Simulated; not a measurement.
```cif
data_structure
_symmetry_space_group_name_H-M 'P 1'
_symmetry_Int_Tables_number 1
_cell_length_a 5.0328
_cell_length_b 5.0328
_cell_length_c 5.0328
_cell_angle_alpha 90.000
_cell_angle_beta 90.000
_cell_angle_gamma 90.000
_cell_volume 127.47
loop_
_atom_site_label
_atom_site_type_symbol
_atom_site_fract_x
_atom_site_fract_y
_atom_site_fract_z
_atom_site_occupancy
W1 W 0.00000 0.00000 0.00000 1
W2 W 0.50000 0.50000 0.50000 1
W3 W 0.00000 0.50000 0.25000 1
W4 W 0.00000 0.50000 0.75000 1
W5 W 0.25000 0.00000 0.50000 1
W6 W 0.75000 0.00000 0.50000 1
W7 W 0.50000 0.75000 0.00000 1
W8 W 0.50000 0.25000 0.00000 1
```

Space group Pm-3n.

Level of theory: DFT PBEsol, plane waves, PAW.

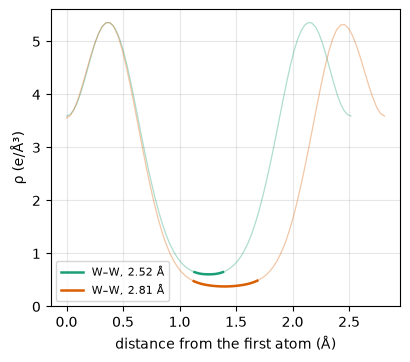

W. Valence charge density (pseudo) along straight lines between neighbouring atoms. Thin, pale parts lie inside the atomic spheres.

Core electrons are frozen (PAW), and the valence fields are smoothed inside the atomic spheres.

What can be read from the curves?

W–W (2.52 Å): the density is about 0.61 e/Å³ at the midpoint.
W–W (2.81 Å): the density is about 0.38 e/Å³ at the midpoint.

Run time: the run behind this (8 atoms in its input) took 36 s of wall time on one thread of Arm Neoverse V2. The host was shared, so the time is rough. The program was a development build.
